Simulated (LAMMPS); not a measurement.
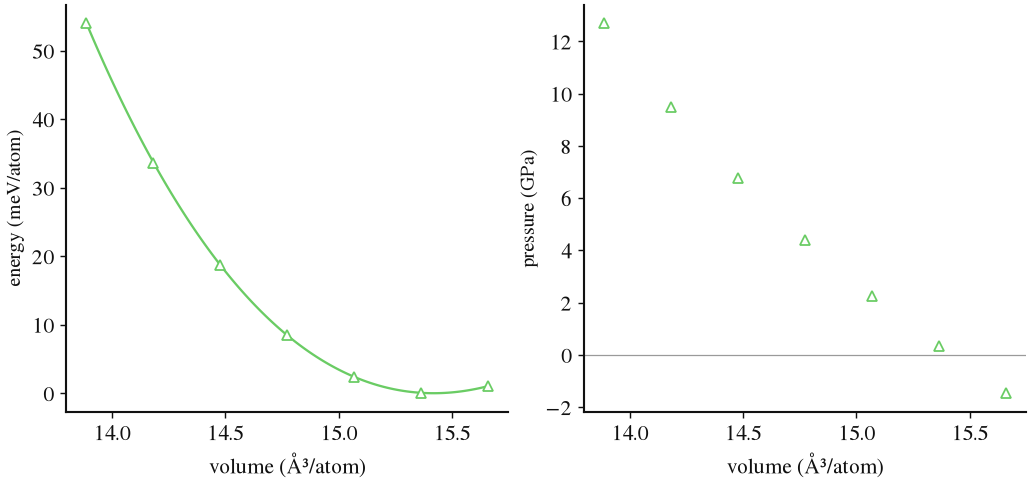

The figure shows the energy and pressure against volume for AlPt, space group Pm-3m (No. 221).

Cell as given: a = 3.092 Å, b = 3.092 Å, c = 3.092 Å, α = 90.00°, β = 90.00°, γ = 90.00°; 2 atoms.

Method: interatomic potential or force field; energies at scaled volumes of the given cell, shape and fractions fixed unless a setting frees them, counted from the fit's minimum, third-order Birch-Murnaghan fit (LAMMPS 22 Jul 2025 update 4).

```csv
setting,value
method,EAM
potentials,Zhou04_create_eam
```

Tabulate the plotted points.

| volume (Å³/atom) | energy (meV/atom) | pressure (GPa) |
| --- | --- | --- |
| 13.89 | 54.02 | 12.70 |
| 14.18 | 33.63 | 9.50 |
| 14.48 | 18.70 | 6.76 |
| 14.77 | 8.47 | 4.38 |
| 15.07 | 2.38 | 2.26 |
| 15.36 | 0.01 | 0.33 |
| 15.66 | 1.07 | −1.47 |

Limits of the calculation: cross terms by mixing rule.

The LAMMPS run behind this took 0.08 s (wall time) on one thread of Arm Neoverse V2. The host was shared, so the time is rough.
